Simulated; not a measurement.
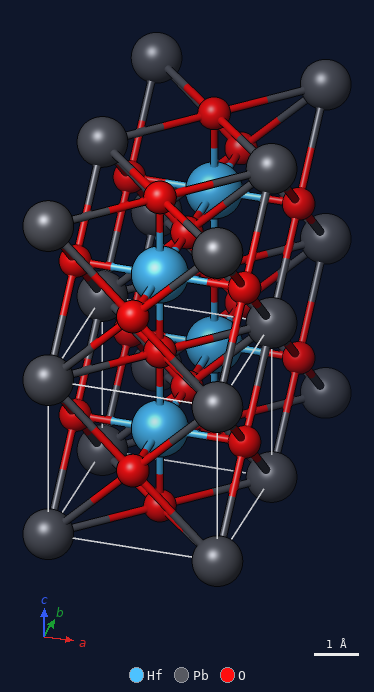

Reference structure: a crystal of HfPbO3 (set up in Pm-3m). Style: ball-and-stick. Shown: the cell of the calculation, repeated 1 × 2 × 2 with one cell outlined, from a free direction.

Level of theory: DFT PBEsol, scalar-relativistic, plane waves, PAW. (plane-wave cutoff 420 eV; k-point mesh 8 × 8 × 8; occupations gaussian; smearing width 0.02 eV; no spin polarisation)

Now this is done to it. All lengths are scaled by −2.0 % (volume −6.0 %), the atoms keeping their fractional coordinates. No relaxation follows.

Predict the response.

Answer. Among the bonded contacts that change: O–Pb 2.912 → 2.853 Å, Hf–O 2.059 → 2.017 Å. The space group stays Pm-3m (No. 221). The energy rises by 30.8 meV per atom. The pressure goes from 0.0 to 12.5 GPa. All forces vanish by symmetry.

The changed structure in the same view:

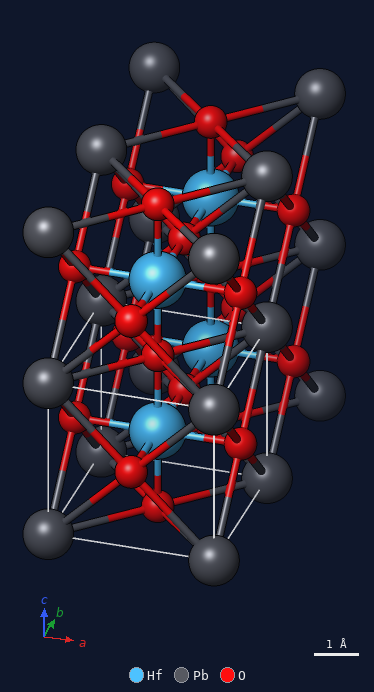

Run times: of two timed runs behind this (PBEsol single point; inputs of 5 atoms), the shorter needed 1.7 s of wall time and the longer 22 s, on 2 threads of Intel Xeon Platinum 8488C (Sapphire Rapids). The hosts were shared, and the program was a development build.
